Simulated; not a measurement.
Consider MnPt.

Input file:

```
crystal:
  lattice:
    - [2.8672411128, 0.0, 0.0]
    - [0.0, 2.8672411128, 0.0]
    - [0.0, 0.0, 3.708163418]
  atoms:
    - { symbol: Mn, position: [0.0, 0.0, 0.0] }
    - { symbol: Pt, position: [0.5, 0.5, 0.5] }
kpoints:
  mp_grid: { grid: [12, 12, 9] }
scf:
  occupations: { method: fermi_dirac, width: 0.05 }
hamiltonian:
  xc: pbe
  pseudopotentials: { kind: paw }
output:
  forces: true
  stress: true
  eigenvalues: true
  write_density: true
  write_potential: true
  elf: true
  volumetric_format: npy
```

Command:

```sh
dft run input.yaml --threads 1 --pin off --max-ram 3072MiB --backend cpu --events-out ev --progress --plain --runs-dir out
```

Below, planes, directions and counts refer to the conventional cell (a = 2.87 Å, b = 2.87 Å, c = 3.71 Å, α = 90.00°, β = 90.00°, γ = 90.00°).

Space group P4/mmm; computed pressure about −26 GPa in this cell; computed without spin polarisation.

The calculation used DFT, PBE, PAW with the program's default frozen-core files, scalar-relativistic.

What will maps of the valence pseudo-density and electron localisation function show?

Mn–Pt (2.75 Å): ρ is about 0.32 e/Å³ halfway; the ELF is about 0.35 at the midpoint.
Pt–Pt (2.87 Å): the density is about 0.33 e/Å³ at the midpoint; the ELF is about 0.30 at the midpoint: no shared electron pair shows on this line.
Mn–Mn (2.87 Å): the density is about 0.21 e/Å³ at the midpoint; the ELF is about 0.30 at the midpoint.

Metal or insulator at this level of theory?

It has no gap at the Fermi level in this calculation.

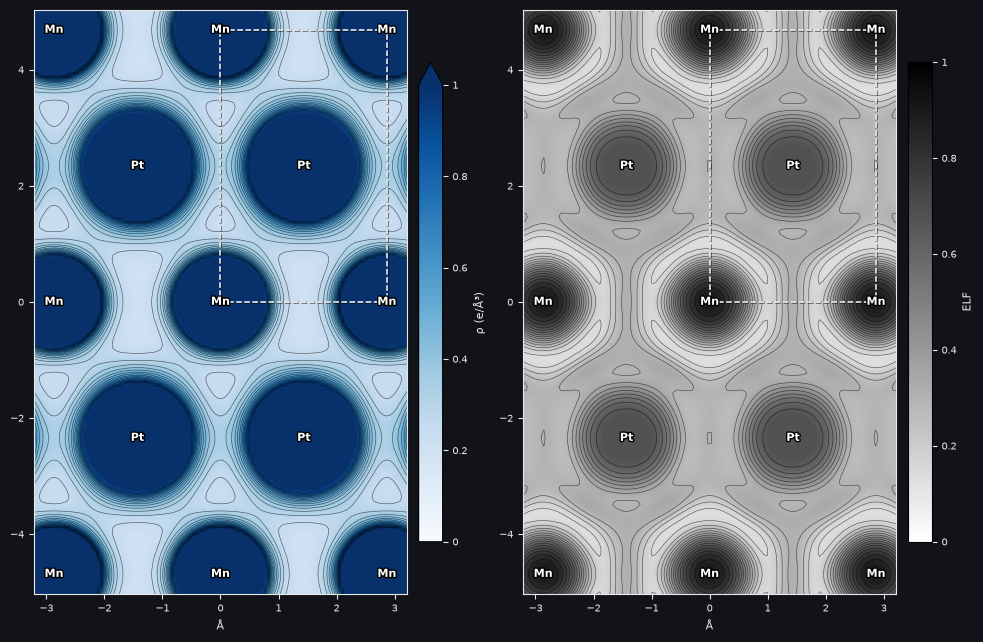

Computed valence pseudo-density and electron localisation function on the (101) plane of the conventional cell, in this order. 

The density is the valence pseudo-density of a PAW calculation; it isn't the true density close to the nuclei.

The run behind this (2 atoms in its input) took 5.1 s (wall time) on one thread of Arm Neoverse V2, with a peak memory of 0.36 GiB. The host was shared with other jobs. The program was a development build.
